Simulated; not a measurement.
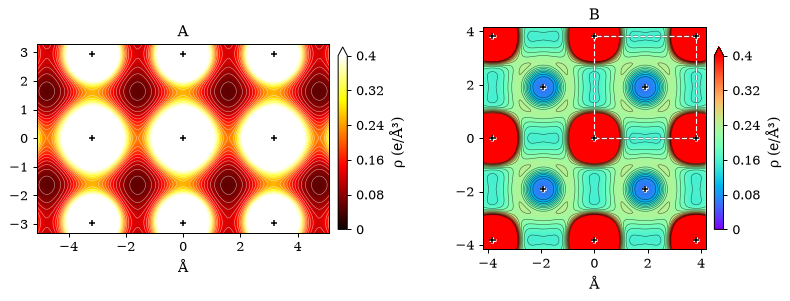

The valence charge density (pseudo) of 2 systems, each on a plane through atoms (crosses mark nuclei in the plane).

These are results of an electronic-structure code, Kohn-Sham DFT of a periodic cell, r2SCAN, built-in PAW, not measurements.

System 1: GaSb, the (010) plane of the conventional cell. Space group Immm; a cell that goes back to a database of computed crystals (as listed there, or changed since), not necessarily the ambient phase; computed pressure about −4 GPa in this cell.

```cif
data_structure
_symmetry_space_group_name_H-M 'P 1'
_symmetry_Int_Tables_number 1
_cell_length_a 3.1728
_cell_length_b 5.4549
_cell_length_c 5.9001
_cell_angle_alpha 90.000
_cell_angle_beta 90.000
_cell_angle_gamma 90.000
_cell_volume 102.12
loop_
_atom_site_label
_atom_site_type_symbol
_atom_site_fract_x
_atom_site_fract_y
_atom_site_fract_z
_atom_site_occupancy
Sb1 Sb 0.00000 0.00000 0.50000 1
Sb2 Sb 0.50000 0.50000 0.00000 1
Ga1 Ga 0.00000 0.00000 0.00000 1
Ga2 Ga 0.50000 0.50000 0.50000 1
```

System 2: TiAl3, the (001) plane of the conventional cell. Space group I4/mmm; a cell that goes back to a database of computed crystals (as listed there, or changed since), not necessarily the ambient phase.

Question: Which map belongs to which system?

Answer: Panel A is system 1, GaSb: the plane holds Sb and Ga. Ga–Sb (2.95 Å): the density is about 0.26 e/Å³ at the midpoint. Panel B is system 2, TiAl3: the plane holds Ti and Al. Ti–Al (2.70 Å): the density is about 0.23 e/Å³ at the midpoint.

Cost: of two timed runs behind this (r2SCAN single point; inputs of 2 to 4 atoms), the shorter took 3.8 s of wall time and the longer 13 s, on 1 to 2 threads of AMD EPYC 9R45 (Zen 5) or Intel Xeon at 2.3 GHz. Launch command of the longer: `dft run input.yaml --threads 1 --pin off --max-ram 3584MiB --backend cpu --events-out ev --progress --plain --runs-dir out`. The hosts were shared, and the program was a development build.
